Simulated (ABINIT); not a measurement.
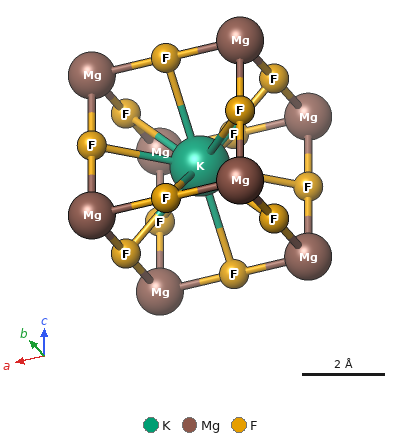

*The input geometry (ball-and-stick view of the cell of the calculation, seen at an oblique angle). An atom can appear more than once, as a periodic image.*

**Run report: KMgF$_{3}$, positron calculation (part 1 of 2)**

KMgF$_{3}$ (Pm-3m, 5 atoms in the cell), computed with Kohn-Sham DFT of a periodic cell, PBE, JTH PAW PBE v2.0, no spin polarisation (ABINIT 10.8.3).

The structure derives from an entry of the Crystallography Open Database.

What the program printed:
```
.Version 10.8.3 of ABINIT
 DATASET    1 : space group Pm -3 m (#221); Bravais cP (primitive cubic)
================================================================================
 Values of the parameters that define the memory need for DATASET  1.
     intxc =       0    ionmov =       0      iscf =      17    lmnmax =      13
     lnmax =       5     mgfft =      30  mpssoang =       3    mqgrid =    3001
     natom =       5  nloc_mem =       2    nspden =       1   nspinor =       1
    nsppol =       1      nsym =      48    n1xccc =       1    ntypat =       3
    occopt =       3   xclevel =       2
       mpw =        1703          nfft =       27000          nkpt =          10
 PAW method is used; the additional fine FFT grid is defined by:
   mgfftf=        45    nfftf =     91125
================================================================================
================================================================================

 DATASET    2 : space group Pm -3 m (#221); Bravais cP (primitive cubic)
================================================================================
 Values of the parameters that define the memory need for DATASET  2.
     intxc =       0    ionmov =       0      iscf =      17    lmnmax =      13
     lnmax =       5     mgfft =      30  mpssoang =       3    mqgrid =    3001
     natom =       5  nloc_mem =       2    nspden =       1   nspinor =       1
    nsppol =       1      nsym =      48    n1xccc =       1    ntypat =       3
    occopt =       2   xclevel =       2
       mpw =         872          nfft =       27000          nkpt =           1
 PAW method is used; the additional fine FFT grid is defined by:
   mgfftf=        45    nfftf =     91125
================================================================================
================================================================================

--------------------------------------------------------------------------------
------------- Echo of variables that govern the present computation ------------
--------------------------------------------------------------------------------
 -outvars: echo values of preprocessed input variables --------
            acell      1.0000000000E+00  1.0000000000E+00  1.0000000000E+00 Bohr
              amu      3.90983000E+01  2.43050000E+01  1.89984032E+01
             ecut      1.90000000E+01 Hartree
           getden1          0
           getden2          1
              ixc          11
      ixcpositron1          1
      ixcpositron2         11
           jdtset        1    2
           kptopt1          1
           kptopt2          0
         kptrlatt        5    0    0      0    5    0      0    0    5
          kptrlen1     3.76612968E+01
          kptrlen2     3.00000000E+01
            natom           5
            nband1         24
            nband2          1
           ndtset           2
            ngfft          30      30      30
          ngfftdg          45      45      45
             nkpt1         10
             nkpt2          1
            nline1          4
            nline2         10
           nnsclo1          0
           nnsclo2          2
            nstep          80
             nsym          48
           ntypat           3
           occopt1          3
           occopt2          2
        optforces1          2
        optforces2          0
        optstress1          1
        optstress2          0
        pawecutdg      3.80000000E+01 Hartree
         positron1          0
         positron2          1
           prtden1          1
           prtden2          0
        prtebands           0
           prteig           0
            prtwf           0
            rprim      7.5322593601E+00  0.0000000000E+00  0.0000000000E+00
                       0.0000000000E+00  7.5322593601E+00  0.0000000000E+00
                       0.0000000000E+00  0.0000000000E+00  7.5322593601E+00
           shiftk1     0.00000000E+00  0.00000000E+00  0.00000000E+00
           shiftk2     5.00000000E-01  5.00000000E-01  5.00000000E-01
          spgroup         221
           toldfe1     0.00000000E+00 Hartree
           toldfe2     1.00000000E-07 Hartree
           tolvrs1     1.00000000E-10
           tolvrs2     0.00000000E+00
           tsmear1     1.83746611E-03 Hartree
           tsmear2     1.00000000E-02 Hartree
            typat      1  2  3  3  3
           useylm           1
           xangst      1.9929499986E+00  1.9929499986E+00  1.9929499986E+00
                       0.0000000000E+00  0.0000000000E+00  0.0000000000E+00
                       0.0000000000E+00  0.0000000000E+00  1.9929499986E+00
                       0.0000000000E+00  1.9929499986E+00  0.0000000000E+00
                       1.9929499986E+00  0.0000000000E+00  0.0000000000E+00
            xcart      3.7661296800E+00  3.7661296800E+00  3.7661296800E+00
                       0.0000000000E+00  0.0000000000E+00  0.0000000000E+00
                       0.0000000000E+00  0.0000000000E+00  3.7661296800E+00
                       0.0000000000E+00  3.7661296800E+00  0.0000000000E+00
                       3.7661296800E+00  0.0000000000E+00  0.0000000000E+00
             xred      5.0000000000E-01  5.0000000000E-01  5.0000000000E-01
                       0.0000000000E+00  0.0000000000E+00  0.0000000000E+00
                       0.0000000000E+00  0.0000000000E+00  5.0000000000E-01
                       0.0000000000E+00  5.0000000000E-01  0.0000000000E+00
                       5.0000000000E-01  0.0000000000E+00  0.0000000000E+00
            znucl       19.00000   12.00000    9.00000

================================================================================

 chkinp: Checking input parameters for consistency, jdtset=   1.

 chkinp: Checking input parameters for consistency, jdtset=   2.

================================================================================
== DATASET  1 ==================================================================

--- !DatasetInfo
iteration_state: {dtset: 1, }
dimensions: {natom: 5, nkpt: 10, mband: 24, nsppol: 1, nspinor: 1, nspden: 1, mpw: 1703, }
cutoff_energies: {ecut:  19.0, pawecutdg:  38.0, }
electrons: {nelect:   4.00000000E+01, charge:   0.00000000E+00, occopt:   3.00000000E+00, tsmear:   1.83746611E-03, }
meta: {optdriver: 0, ionmov: 0, optcell: 0, iscf: 17, paral_kgb: 0, }
...

 Exchange-correlation functional for the present dataset will be:
  GGA: Perdew-Burke-Ernzerhof functional - ixc=11
  J.P.Perdew, K.Burke, M.Ernzerhof, PRL 77, 3865 (1996)

 Real(R)+Recip(G) space primitive vectors, cartesian coordinates (Bohr,Bohr^-1):
 R(1)=  7.5322594  0.0000000  0.0000000  G(1)=  0.1327623  0.0000000  0.0000000
 R(2)=  0.0000000  7.5322594  0.0000000  G(2)=  0.0000000  0.1327623  0.0000000
 R(3)=  0.0000000  0.0000000  7.5322594  G(3)=  0.0000000  0.0000000  0.1327623
 Unit cell volume ucvol=  4.2734222E+02 bohr^3
 Angles (23,13,12)=  9.00000000E+01  9.00000000E+01  9.00000000E+01 degrees

 Coarse grid specifications (used for wave-functions):

 getcut: wavevector=  0.0000  0.0000  0.0000  ngfft=  30  30  30
         ecut(hartree)=     19.000   => boxcut(ratio)=   2.02980

 Fine grid specifications (used for densities):

 getcut: wavevector=  0.0000  0.0000  0.0000  ngfft=  45  45  45
         ecut(hartree)=     38.000   => boxcut(ratio)=   2.10509

--- Pseudopotential description ------------------------------------------------
- pspini: atom type   1  psp file is ./K.GGA_PBE-JTH.xml
 Pseudopotential format is: paw10
 basis_size (lnmax)=  5 (lmn_size= 13), orbitals=   0   0   1   1   2
 Spheres core radius: rc_sph= 2.10865939
 Shapefunction is SIN type: shapef(r)=[sin(pi*r/rshp)/(pi*r/rshp)]**2
 Radius for shape functions =  2.00653367
 Compensation charge density is not taken into account in XC energy/potential

- pspini: atom type   2  psp file is ./Mg.GGA_PBE-JTH.xml
 Pseudopotential format is: paw10
 basis_size (lnmax)=  4 (lmn_size=  8), orbitals=   0   0   1   1
 Spheres core radius: rc_sph= 1.90157919
 Shapefunction is SIN type: shapef(r)=[sin(pi*r/rshp)/(pi*r/rshp)]**2
 Radius for shape functions =  1.70710089
 Compensation charge density is not taken into account in XC energy/potential

- pspini: atom type   3  psp file is ./F.GGA_PBE-JTH.xml
 Pseudopotential format is: paw10
 basis_size (lnmax)=  4 (lmn_size=  8), orbitals=   0   0   1   1
 Spheres core radius: rc_sph= 1.40288605
 Shapefunction is SIN type: shapef(r)=[sin(pi*r/rshp)/(pi*r/rshp)]**2
 Radius for shape functions =  1.20455331
 Compensation charge density is not taken into account in XC energy/potential

   1.66126830E+03                                ecore*ucvol(ha*bohr**3)
--------------------------------------------------------------------------------

================================================================================

--- !BeginCycle
iteration_state: {dtset: 1, }
solver: {iscf: 17, nstep: 80, nline: 4, wfoptalg: 10, }
tolerances: {tolvrs: 1.00E-10, }
...

     iter   Etot(hartree)      deltaE(h)  residm     nres2
 ETOT  1  -162.33772083713    -1.623E+02 9.068E+00 1.270E+01
 ETOT  2  -165.64899176585    -3.311E+00 1.521E-02 6.853E+00
 ETOT  3  -165.61750818541     3.148E-02 4.810E-03 1.957E+00
 ETOT  4  -165.61450310913     3.005E-03 7.006E-04 4.697E-01
 ETOT  5  -165.61289823320     1.605E-03 5.060E-04 3.159E-02
 ETOT  6  -165.61294150739    -4.327E-05 1.643E-04 6.498E-03
 ETOT  7  -165.61292726384     1.424E-05 5.535E-05 9.124E-04
 ETOT  8  -165.61293931437    -1.205E-05 3.708E-05 2.173E-03
 ETOT  9  -165.61293001761     9.297E-06 2.210E-05 7.427E-05
 ETOT 10  -165.61292994659     7.102E-08 1.284E-05 1.176E-05
 ETOT 11  -165.61292994789    -1.296E-09 6.719E-06 6.356E-06
 ETOT 12  -165.61292994011     7.784E-09 6.564E-06 6.714E-07
 ETOT 13  -165.61292993922     8.853E-10 3.487E-06 9.387E-08
 ETOT 14  -165.61292993930    -7.466E-11 4.470E-06 1.602E-09
 ETOT 15  -165.61292993930    -3.524E-12 3.010E-06 2.099E-10
 ETOT 16  -165.61292993930     2.842E-12 4.044E-06 4.762E-12

 At SCF step   16       nres2   =  4.76E-12 < tolvrs=  1.00E-10 =>converged.

 Cartesian components of stress tensor (hartree/bohr^3)
  sigma(1 1)= -8.06884045E-05  sigma(3 2)=  0.00000000E+00
  sigma(2 2)= -8.06884045E-05  sigma(3 1)=  0.00000000E+00
  sigma(3 3)= -8.06884045E-05  sigma(2 1)=  0.00000000E+00

--- !ResultsGS
iteration_state: {dtset: 1, }
comment   : Summary of ground state results
lattice_vectors:
- [  7.5322594,   0.0000000,   0.0000000, ]
- [  0.0000000,   7.5322594,   0.0000000, ]
- [  0.0000000,   0.0000000,   7.5322594, ]
lattice_lengths: [   7.53226,    7.53226,    7.53226, ]
lattice_angles: [ 90.000,  90.000,  90.000, ] # degrees, (23, 13, 12)
lattice_volume:   4.2734222E+02
convergence: {deltae:  2.842E-12, res2:  4.762E-12, residm:  4.044E-06, diffor: null, }
etotal    :  -1.65612930E+02
entropy   :   0.00000000E+00
fermie    :   1.66994528E-01
cartesian_stress_tensor: # hartree/bohr^3
- [ -8.06884045E-05,   0.00000000E+00,   0.00000000E+00, ]
- [  0.00000000E+00,  -8.06884045E-05,   0.00000000E+00, ]
- [  0.00000000E+00,   0.00000000E+00,  -8.06884045E-05, ]
pressure_GPa:   2.3739E+00
xred      :
- [  5.0000E-01,   5.0000E-01,   5.0000E-01,  K]
- [  0.0000E+00,   0.0000E+00,   0.0000E+00, Mg]
- [  0.0000E+00,   0.0000E+00,   5.0000E-01,  F]
- [  0.0000E+00,   5.0000E-01,   0.0000E+00,  F]
- [  5.0000E-01,   0.0000E+00,   0.0000E+00,  F]
cartesian_forces: # hartree/bohr
- [ -0.00000000E+00,  -0.00000000E+00,  -0.00000000E+00, ]
- [ -0.00000000E+00,  -0.00000000E+00,  -0.00000000E+00, ]
- [ -0.00000000E+00,  -0.00000000E+00,  -0.00000000E+00, ]
- [ -0.00000000E+00,  -0.00000000E+00,  -0.00000000E+00, ]
- [ -0.00000000E+00,  -0.00000000E+00,  -0.00000000E+00, ]
force_length_stats: {min:   0.00000000E+00, max:   0.00000000E+00, mean:   0.00000000E+00, }
...

 Integrated electronic density in atomic spheres:
 ------------------------------------------------
 Atom  Sphere_radius  Integrated_density
    1        2.10866          7.15435738
    2        1.90158          8.27313804
    3        1.40289          5.66965554
    4        1.40289          5.66965554
    5        1.40289          5.66965554

================================================================================

 ----iterations are completed or convergence reached----

 Mean square residual over all n,k,spin=   34.370E-09; max=  40.445E-07
 reduced coordinates (array xred) for    5 atoms
       0.500000000000      0.500000000000      0.500000000000
       0.000000000000      0.000000000000      0.000000000000
       0.000000000000      0.000000000000      0.500000000000
       0.000000000000      0.500000000000      0.000000000000
       0.500000000000      0.000000000000      0.000000000000
 rms dE/dt=  0.0000E+00; max dE/dt=  0.0000E+00; dE/dt below (all hartree)
    1       0.000000000000      0.000000000000      0.000000000000
    2       0.000000000000      0.000000000000      0.000000000000
    3       0.000000000000      0.000000000000      0.000000000000
    4       0.000000000000      0.000000000000      0.000000000000
    5       0.000000000000      0.000000000000      0.000000000000

 cartesian coordinates (angstrom) at end:
    1      1.99294999863583     1.99294999863583     1.99294999863583
    2      0.00000000000000     0.00000000000000     0.00000000000000
    3      0.00000000000000     0.00000000000000     1.99294999863583
    4      0.00000000000000     1.99294999863583     0.00000000000000
    5      1.99294999863583     0.00000000000000     0.00000000000000

 cartesian forces (hartree/bohr) at end:
    1     -0.00000000000000    -0.00000000000000    -0.00000000000000
    2     -0.00000000000000    -0.00000000000000    -0.00000000000000
    3     -0.00000000000000    -0.00000000000000    -0.00000000000000
    4     -0.00000000000000    -0.00000000000000    -0.00000000000000
    5     -0.00000000000000    -0.00000000000000    -0.00000000000000
 frms,max,avg= 0.0000000E+00 0.0000000E+00   0.000E+00  0.000E+00  0.000E+00 h/b
```

Command: `abinit run.abi > log 2>&1`.
